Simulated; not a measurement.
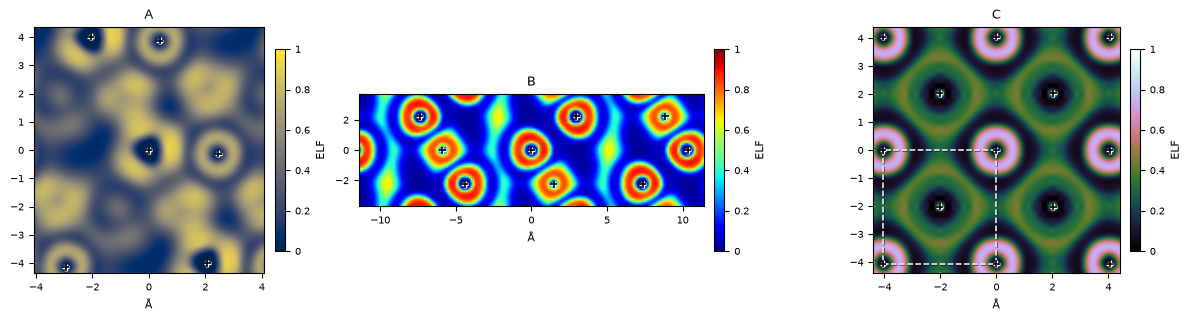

The electron localisation function of 3 systems, each on a plane through atoms (crosses mark nuclei in the plane).

The calculation used DFT PBEsol, scalar-relativistic, plane waves, PAW.

System 1: Ba$_{2}$N, the (110) plane of the conventional cell. Space group R-3m; changed on purpose from its base cell (volume × 0.97, shape and atoms relaxed); computed without spin polarisation.

```
Ba N
1.0
     3.89128    0.00000    0.00000
    -1.94564    3.36995    0.00000
     0.00000    0.00000   22.13297
Ba N
6 3
Direct
  0.00000 0.00000 0.26648
  0.66667 0.33333 0.59982
  0.33333 0.66667 0.93315
  0.66667 0.33333 0.06685
  0.33333 0.66667 0.40018
  0.00000 0.00000 0.73352
  0.00000 0.00000 0.00000
  0.66667 0.33333 0.33333
  0.33333 0.66667 0.66667
```

System 2: P$_{2}$W, the (110) plane of the conventional cell. Space group C2/m.

```cif
data_structure
_symmetry_space_group_name_H-M 'P 1'
_symmetry_Int_Tables_number 1
_cell_length_a 8.4565
_cell_length_b 3.1472
_cell_length_c 7.4503
_cell_angle_alpha 90.000
_cell_angle_beta 119.226
_cell_angle_gamma 90.000
_cell_volume 173.04
loop_
_atom_site_label
_atom_site_type_symbol
_atom_site_fract_x
_atom_site_fract_y
_atom_site_fract_z
_atom_site_occupancy
P1 P 0.13856 0.00000 0.02461 1
P2 P 0.63856 0.50000 0.02461 1
P3 P 0.36144 0.50000 0.97539 1
P4 P 0.86144 0.00000 0.97539 1
P5 P 0.10123 0.50000 0.39942 1
P6 P 0.60123 0.00000 0.39942 1
P7 P 0.39877 0.00000 0.60058 1
P8 P 0.89877 0.50000 0.60058 1
W1 W 0.34240 0.50000 0.29381 1
W2 W 0.84240 0.00000 0.29381 1
W3 W 0.15760 0.00000 0.70619 1
W4 W 0.65760 0.50000 0.70619 1
```

System 3: ScGa$_{3}$, the (010) plane of the conventional cell. Space group Pm-3m.

```cif
data_structure
_symmetry_space_group_name_H-M 'P 1'
_symmetry_Int_Tables_number 1
_cell_length_a 4.0490
_cell_length_b 4.0490
_cell_length_c 4.0490
_cell_angle_alpha 90.000
_cell_angle_beta 90.000
_cell_angle_gamma 90.000
_cell_volume 66.38
loop_
_atom_site_label
_atom_site_type_symbol
_atom_site_fract_x
_atom_site_fract_y
_atom_site_fract_z
_atom_site_occupancy
Sc1 Sc 0.00000 0.00000 0.00000 1
Ga1 Ga 0.00000 0.50000 0.50000 1
Ga2 Ga 0.50000 0.00000 0.50000 1
Ga3 Ga 0.50000 0.50000 0.00000 1
```

### Match each panel to its system.

Panel A is system 2, P$_{2}$W: the plane holds P and W. P–W (2.45 Å): the ELF peaks at about 0.90 in the valence shell of P, 0.7 Å from its nucleus, and is about 0.50 at the midpoint. Panel B is system 1, Ba$_{2}$N: the plane holds Ba and N. Ba–N (2.69 Å): the ELF is about 0.20 at the midpoint: no localised pair shows between them. Panel C is system 3, ScGa$_{3}$: the plane holds Sc and Ga. Sc–Ga (2.86 Å): the ELF is about 0.25 at the midpoint (no shared electron pair shows on this line).

Wall-clock times: PBEsol fixed-volume relaxation (3 atoms), 2.2 min; PBEsol cell relaxation (2 runs, 4 to 6 atoms), 49 s to 5.1 min each. They ran on one thread of Arm Neoverse V1. Launch command: `dft run input.yaml --threads 1 --pin off --max-ram 2560MiB --backend cpu --events-out ev --progress --plain --runs-dir out`. Each time covers all that its run computed. The hosts were shared, so the times are rough. The program was a development build.
